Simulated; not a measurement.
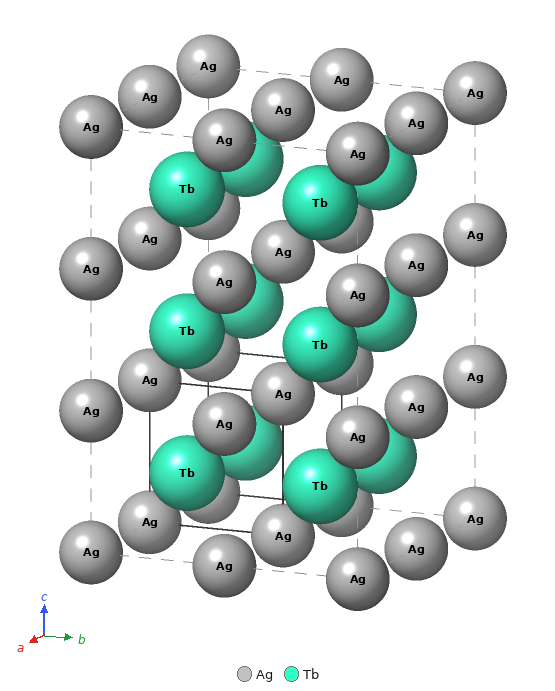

This spheres-only model is shown slightly off an axis. A block of 2×2×3 cells is shown, with one conventional unit cell in solid outline.

It has the composition TbAg. Space group Pm-3m (No. 221), lattice primitive cubic. The structure type is caesium chloride (CsCl, B2) type. One cell contains 1 Tb, 1 Ag, 2 atoms in all. The neighbours of Ag are eight Tb in a cubic arrangement. The neighbours of Tb are eight Ag in a cubic arrangement.

Where the cell comes from: a structure as deposited in the Crystallography Open Database, scaled to 97.2 % of the listed volume. No relaxation was applied. It went into a calculation with the program.

Timing: the run behind this (2 atoms in its input) took 76 s (wall time) on 2 threads (processor not recorded). The program was a development build.
